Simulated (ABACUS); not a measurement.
# LuN (Fm-3m) in ABACUS: convergence with k mesh

Aim: find how far k mesh must go before the results for LuN settle, at PBE. This setting moves, with any that are tied to it; all else stays.

All numbers are computed with ABACUS 3.10.1; they aren't measurements. Logs are shortened: lines on timing, memory, paths and dates and some standing lists are left out, and cuts for length are marked.

## (1) The structure

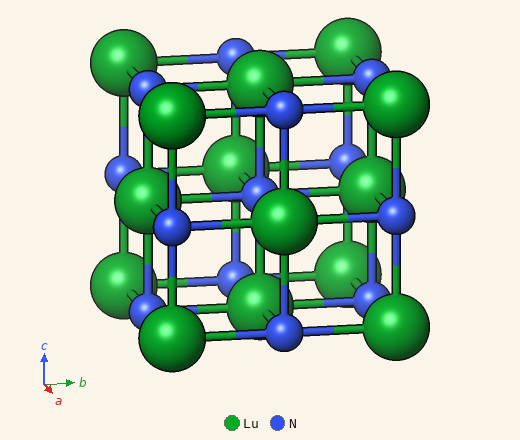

The structure, seen slightly off an axis (lutetium green, nitrogen blue).

## (2) With k mesh 1 × 1 × 1

Input file INPUT:

```
INPUT_PARAMETERS
suffix              LuN
calculation         scf
basis_type          pw
pseudo_dir          ./
symmetry            1
dft_functional      pbe
ecutwfc             100
pseudo_rcut         7
nspin               1
nbands              19
ks_solver           dav
smearing_method     fd
smearing_sigma      0.00734986
scf_thr             1e-08
scf_nmax            100
mixing_type         broyden
mixing_beta         0.7
cal_force           1
cal_stress          1
```

Input file STRU:

```
ATOMIC_SPECIES
Lu 174.9668 Lu.upf
N 14.0070 N.upf

LATTICE_CONSTANT
1.8897261246

LATTICE_VECTORS
0.0000000000 2.3830000000 2.3830000000
2.3830000000 0.0000000000 2.3830000000
2.3830000000 2.3830000000 0.0000000000

ATOMIC_POSITIONS
Direct

Lu
0.0
1
0.0000000000 0.0000000000 0.0000000000 1 1 1

N
0.0
1
0.5000000000 0.5000000000 0.5000000000 1 1 1
```

Input file KPT:

```
K_POINTS
0
Gamma
1 1 1 0 0 0
```

Potentials or basis: PseudoDojo NC SR 0.4.1 PBE standard, plane waves.

On the command line:

```
> OMP_NUM_THREADS=1 mpirun -np 4 abacus > log
```

Wall time 1.1 s (4 MPI ranks of Intel Xeon 6975P-C (Granite Rapids), shared host); peak memory 0.24 GiB.

What came out:

| Item | Value |
| --- | --- |
| Free energy | -6977.3949 eV |
| Pressure | 75.7 GPa |

## (3) With k mesh 2 × 2 × 2

INPUT is that of step 2.

STRU is that of step 2.

Input file KPT:

```
K_POINTS
0
Gamma
2 2 2 0 0 0
```

Potentials or basis: PseudoDojo NC SR 0.4.1 PBE standard, plane waves.

On the command line:

```
> OMP_NUM_THREADS=1 mpirun -np 4 abacus > log
```

Wall time 1.3 s (4 MPI ranks of Intel Xeon 6975P-C (Granite Rapids), shared host); peak memory 0.24 GiB.

What came out:

| Item | Value |
| --- | --- |
| Free energy | -6991.9583 eV |
| Pressure | -0.8 GPa |
| Band gap on the k mesh | none (metal or under the smearing width) |

## (4) With k mesh 3 × 3 × 3

INPUT: that of step 3 with these lines changed.

```diff
@@ -20 +20,2 @@
 cal_stress          1
+kpar                4
```

STRU is that of step 3.

Input file KPT:

```
K_POINTS
0
Gamma
3 3 3 0 0 0
```

On the command line:

```
> OMP_NUM_THREADS=1 mpirun -np 4 abacus > log
```

It took 2 s on 4 MPI ranks of Intel Xeon 6975P-C (Granite Rapids), shared host; peak memory 0.36 GiB.

Results:

- Free energy: -6992.8724 eV
- Pressure: 1.5 GPa

## (5) With k mesh 4 × 4 × 4

INPUT is that of step 4.

STRU is that of step 4.

Input file KPT:

```
K_POINTS
0
Gamma
4 4 4 0 0 0
```

On the command line:

```
> OMP_NUM_THREADS=1 mpirun -np 4 abacus > log
```

Wall time 2.8 s (4 MPI ranks of Intel Xeon 6975P-C (Granite Rapids), shared host); peak memory 0.36 GiB.

Results:

```yaml
Free_energy: -6993.0648 eV
Pressure: -0.8 GPa
Band_gap_on_the_k_mesh: none (metal or under the smearing width)
```

## (6) With k mesh 6 × 6 × 6

INPUT is that of step 5.

STRU is that of step 5.

Input file KPT:

```
K_POINTS
0
Gamma
6 6 6 0 0 0
```

Potentials or basis: PseudoDojo NC SR 0.4.1 PBE standard, plane waves.

On the command line:

```
> OMP_NUM_THREADS=1 mpirun -np 4 abacus > log
```

It took 4.5 s on 4 MPI ranks of Intel Xeon 6975P-C (Granite Rapids), shared host; peak memory 0.4 GiB.

The run converged. Its results:

| Property | Result |
| --- | --- |
| Free energy | -6993.1154 eV |
| Pressure | -0.8 GPa |
| Band gap on the k mesh | none (metal or under the smearing width) |

## (7) With k mesh 7 × 7 × 7

INPUT is that of step 6.

STRU is that of step 6.

Input file KPT:

```
K_POINTS
0
Gamma
7 7 7 0 0 0
```

On the command line:

```
> OMP_NUM_THREADS=1 mpirun -np 4 abacus > log
```

It took 5.8 s on 4 MPI ranks of Intel Xeon 6975P-C (Granite Rapids), shared host; peak memory 0.36 GiB.

The run converged. Its results:

```yaml
Free_energy: -6993.1197 eV
Pressure: -0.8 GPa
Band_gap_on_the_k_mesh: none (metal or under the smearing width)
```

## (8) With k mesh 8 × 8 × 8

INPUT is that of step 7.

STRU is that of step 7.

Input file KPT:

```
K_POINTS
0
Gamma
8 8 8 0 0 0
```

On the command line:

```
> OMP_NUM_THREADS=1 mpirun -np 4 abacus > log
```

It took 7.5 s on 4 MPI ranks of Intel Xeon 6975P-C (Granite Rapids), shared host; peak memory 0.4 GiB.

Results (log left out):

- Free energy: -6993.1220 eV
- Pressure: -0.8 GPa
- Band gap on the k mesh: none (metal or under the smearing width)

## (9) With k mesh 10 × 10 × 10

INPUT is that of step 8.

STRU is that of step 8.

Input file KPT:

```
K_POINTS
0
Gamma
10 10 10 0 0 0
```

Potentials or basis: PseudoDojo NC SR 0.4.1 PBE standard, plane waves.

On the command line:

```
> OMP_NUM_THREADS=1 mpirun -np 4 abacus > log
```

Run time: 11 s. Hardware: 4 MPI ranks of Intel Xeon 6975P-C (Granite Rapids), shared host; peak memory 0.4 GiB.

The run converged. Its results:

```
Free energy            : -6993.1234 eV
Pressure               : -0.8 GPa
Band gap on the k mesh : none (metal or under the smearing width)
```

## (10) With k mesh 12 × 12 × 12

INPUT is that of step 9.

STRU is that of step 9.

Input file KPT:

```
K_POINTS
0
Gamma
12 12 12 0 0 0
```

Potentials or basis: PseudoDojo NC SR 0.4.1 PBE standard, plane waves.

On the command line:

```
> OMP_NUM_THREADS=1 mpirun -np 4 abacus > log
```

running log:

```text
ABACUS v3.10.1

               Atomic-orbital Based Ab-initio Computation at UStc

 ------------------------------------------------------------------------------------

 READING GENERAL INFORMATION
                           global_out_dir = OUT.LuN/
                           global_in_card = INPUT
                               pseudo_dir = ./
                              orbital_dir =
                                    DSIZE = 4
                                    GSIZE = 1

 READING UNITCELL INFORMATION
                                    ntype = 2
                  lattice constant (Bohr) = 1.88973
              lattice constant (Angstrom) = 1

 READING ATOM TYPE 1
                               atom label = Lu
                      L=0, number of zeta = 1
                      L=1, number of zeta = 1
                      L=2, number of zeta = 1
             number of atom for this type = 1

 READING ATOM TYPE 2
                               atom label = N
                      L=0, number of zeta = 1
                      L=1, number of zeta = 1
                      L=2, number of zeta = 1
             number of atom for this type = 1

                        TOTAL ATOM NUMBER = 2
DIRECT COORDINATES
    atom                   x                   y                   z     mag                  vx                  vy                  vz
taud_Lu1            0.0000000000        0.0000000000        0.0000000000  0.0000        0.0000000000        0.0000000000        0.0000000000
taud_N1            0.5000000000        0.5000000000        0.5000000000  0.0000        0.0000000000        0.0000000000        0.0000000000

                          Volume (Bohr^3) = 182.641
                             Volume (A^3) = 27.0646

 Lattice vectors: (Cartesian coordinate: in unit of a_0)
                   +0              +2.383              +2.383
               +2.383                  +0              +2.383
               +2.383              +2.383                  +0
 Reciprocal vectors: (Cartesian coordinate: in unit of 2 pi/a_0)
             -0.20982            +0.20982            +0.20982
             +0.20982            -0.20982            +0.20982
             +0.20982            +0.20982            -0.20982
 The esolver type has been set to : ksdft_pw

                PAO radial cut off (Bohr) = 7

 Read in pseudopotential file is Lu.upf
                     pseudopotential type = NC
          exchange-correlation functional = PBE
                 nonlocal core correction = 1
                        valence electrons = 25
                                     lmax = 3
                           number of zeta = 5
                     number of projectors = 8
                           L of projector = 0
                           L of projector = 0
                           L of projector = 1
                           L of projector = 1
                           L of projector = 2
                           L of projector = 2
                           L of projector = 3
                           L of projector = 3
                PAO radial cut off (Bohr) = 7

 Read in pseudopotential file is N.upf
                     pseudopotential type = NC
          exchange-correlation functional = PBE
                 nonlocal core correction = 1
[... 156 lines left out ...]

 SETUP NONLOCAL PSEUDOPOTENTIALS IN PLANE WAVE BASIS
 Lu non-local projectors:
 projector 1 L=0
 projector 2 L=0
 projector 3 L=1
 projector 4 L=1
 projector 5 L=2
 projector 6 L=2
 projector 7 L=3
 projector 8 L=3
 N non-local projectors:
 projector 1 L=0
 projector 2 L=0
 projector 3 L=1
 projector 4 L=1
      TOTAL NUMBER OF NONLOCAL PROJECTORS = 40

 Init Non-Local PseudoPotential table :
 Init Non-Local-Pseudopotential done.

                                     npwx = 3119

 Make real space PAO into reciprocal space.
       max mesh points in Pseudopotential = 701
     dq(describe PAO in reciprocal space) = 0.01
                                    max q = 1204

 number of pseudo atomic orbitals for Lu is 5
WARNING: norm of atomic wavefunction # 4 of atomic type Lu is 0.988104, renormalized
WARNING: norm of atomic wavefunction # 5 of atomic type Lu is 0.989433, renormalized

 number of pseudo atomic orbitals for N is 2
WARNING: norm of atomic wavefunction # 2 of atomic type N is 0.9999, renormalized

 -------------------------------------------
 SELF-CONSISTENT
 -------------------------------------------
                                 init_chg = atomic

 PW ALGORITHM --------------- ION=   1  ELEC=   1--------------------------------

 Density error is 0.782945283558
                          Error Threshold = 0.01
----------------------------------------------------------
     Energy           Rydberg                 eV
----------------------------------------------------------
 E_KohnSham     -513.6195994991      -6988.1531576657
 E_Harris       -520.7424329606      -7085.0642786471
 E_Fermi        1.3055272400         17.7626093581
----------------------------------------------------------
[... 99 lines left out ...]
 Density error is 4.19534158865e-09
                          Error Threshold = 1.28085213722e-10
----------------------------------------------------------
     Energy           Rydberg                 eV
----------------------------------------------------------
 E_KohnSham     -513.9849224759      -6993.1236317611
 E_KS(sigma->0) -513.9848355918      -6993.1224496423
 E_Harris       -513.9844268057      -6993.1168878216
 E_band         13.4805061245        183.4116952175
 E_one_elec     -224.6251152564      -3056.1814813939
 E_Hartree      152.2896125114       2072.0064763666
 E_xc           -80.5081647054       -1095.3697755162
 E_Ewald        -361.1410812573      -4913.5764869800
 E_entropy(-TS) -0.0001737682        -0.0023642376
 E_descf        0.0000000000         0.0000000000
 E_exx          0.0000000000         0.0000000000
 E_Fermi        1.3027827440         17.7252685749
----------------------------------------------------------

 charge density convergence is achieved
 final etot is -6993.1236318 eV
 EFERMI = 17.725268575 eV

 STATE ENERGY(eV) AND OCCUPATIONS    NSPIN == 1
 1/18 kpoint (Cartesian) = 0.0000 0.0000 0.0000 (3119 pws)
       1       -37.0079     0.00115741
       2       -7.42908     0.00115741
       3       -7.42908     0.00115741
       4       -7.42908     0.00115741
       5        3.70081     0.00115741
       6        14.1894     0.00115741
[... 104 lines left out ...]
       6        12.6724     0.00925926
[... 11 lines left out ...]
      18        24.1952    7.38283e-31
      19        24.7734    2.27564e-33

[... levels at 12 further k points ...]

------------------------------------------------------------------------------------------
 TOTAL-FORCE (eV/Angstrom)
------------------------------------------------------------------------------------------
                       Lu1         0.0000000000         0.0000000000         0.0000000000
                        N1         0.0000000000         0.0000000000         0.0000000000
------------------------------------------------------------------------------------------

----------------------------------------------------------------
 TOTAL-STRESS (KBAR)
----------------------------------------------------------------
        -8.1063364155         0.0000000000         0.0000000000
         0.0000000000        -8.1063364155        -0.0000000000
         0.0000000000        -0.0000000000        -8.1063364155
----------------------------------------------------------------
 TOTAL-PRESSURE: -8.106336 KBAR

 --------------------------------------------
 !FINAL_ETOT_IS -6993.1236317611364939 eV
 --------------------------------------------
```

It took 18 s on 4 MPI ranks of Intel Xeon 6975P-C (Granite Rapids), shared host; peak memory 0.44 GiB.

Results:

* Free energy: -6993.1236 eV
* Pressure: -0.8 GPa
* Band gap on the k mesh: none (metal or under the smearing width)

## (11) The series at a glance

```
      k mesh  energy less the tightest run, at zero smearing (meV/atom)  pressure (GPa)  SCF cycles  CPU time (s)
   1 × 1 × 1                                                    7950.73           75.68          21           4.1
   2 × 2 × 2                                                     607.75           -0.78          11           4.9
   3 × 3 × 3                                                     131.09            1.49          11           7.7
   4 × 4 × 4                                                      32.10           -0.83          10            11
   6 × 6 × 6                                                       4.65           -0.81          10            17
   7 × 7 × 7                                                       2.46           -0.79          10            23
   8 × 8 × 8                                                       0.99           -0.80          10            29
10 × 10 × 10                                                       0.23           -0.81          10            45
12 × 12 × 12                                                       0.00           -0.81          10            70
```

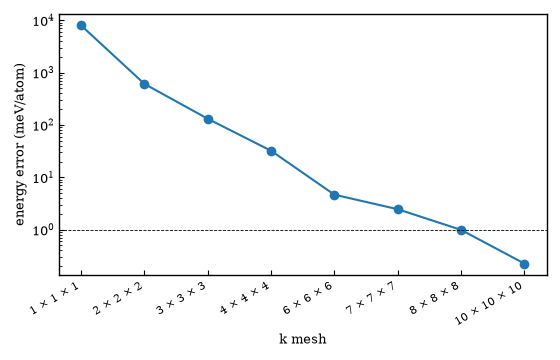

Size of the energy error against the tightest run, which is left out; errors under 0.01 meV/atom are drawn at 0.01, and the dashed line marks 1 meV/atom.

Against the tightest run, the energy stays within 1 meV/atom from 8 × 8 × 8 on; the pressure stays within 0.1 GPa from 4 × 4 × 4 on. Meshes of other sizes hit other points, so gaps and Fermi surfaces needn't settle smoothly. The tightest run that finished is the yardstick and may itself not be fully converged.
